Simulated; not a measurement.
Start from this file.

```cif
data_structure
_symmetry_space_group_name_H-M 'P 1'
_symmetry_Int_Tables_number 1
_cell_length_a 6.3761
_cell_length_b 6.3761
_cell_length_c 6.3130
_cell_angle_alpha 90.000
_cell_angle_beta 90.000
_cell_angle_gamma 90.000
_cell_volume 256.66
loop_
_atom_site_label
_atom_site_type_symbol
_atom_site_fract_x
_atom_site_fract_y
_atom_site_fract_z
_atom_site_occupancy
Te1 Te 0.50000 0.00000 0.00000 1
Te2 Te 0.00000 0.50000 0.00000 1
Te3 Te 0.00000 0.00000 0.50000 1
Sn1 Sn 0.00000 0.00000 0.00000 1
Te4 Te 0.50000 0.50000 0.50000 1
Sn2 Sn 0.50000 0.50000 0.00000 1
Sn3 Sn 0.50000 0.00000 0.50000 1
Sn4 Sn 0.00000 0.50000 0.50000 1
```

Q: Describe what this structure looks like.

A: The formula is SnTe. Strictly the space group is I4/mmm (No. 139, within 0.01 Å). It is a distorted form of a face-centred cubic structure, space group Fm-3m (No. 225) within 0.25 Å: rock salt (NaCl type). In the cell are 4 Sn, 4 Te, which makes 4 formula units. Each Te atom is coordinated by six Sn in an octahedral arrangement at 3.16 to 3.19 Å. Sn bonds to six Te in an octahedral arrangement at 3.16 to 3.19 Å. The bonds build a three-dimensional framework.

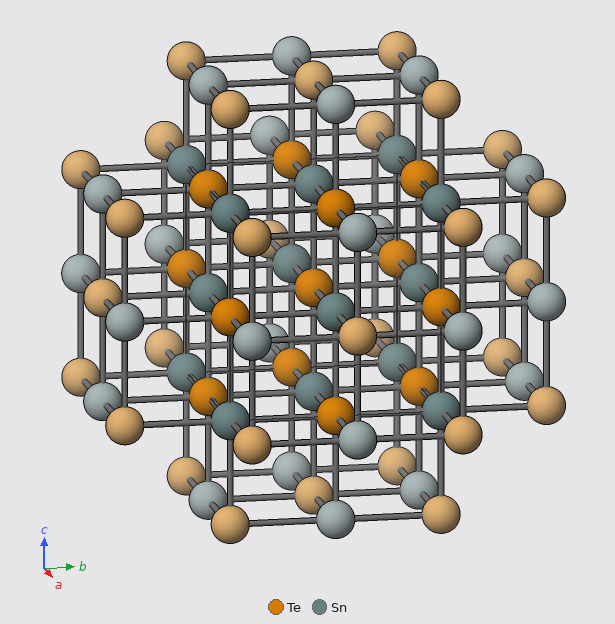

An orthographic ball-and-stick view of the structure, slightly off an axis. The lines enclose the drawn cell (a repeat of the simulation cell); boundary atoms appear with their images. The bonded neighbours beyond the faces are included, in fainter colours.

The starting point was a structure as deposited in the Crystallography Open Database. The cell was then strained or its atoms displaced on purpose. It was run through an electronic-structure code as a DFT input.

The run behind this (2 atoms in its input) took 10 s of wall time on one thread of Arm Neoverse V1, with a peak memory of 0.47 GiB. Launch command: `dft run input.yaml --threads 1 --pin off --max-ram 3072MiB --backend cpu --events-out ev --progress --plain --runs-dir out`. The host was shared with other jobs. The program was a development build.
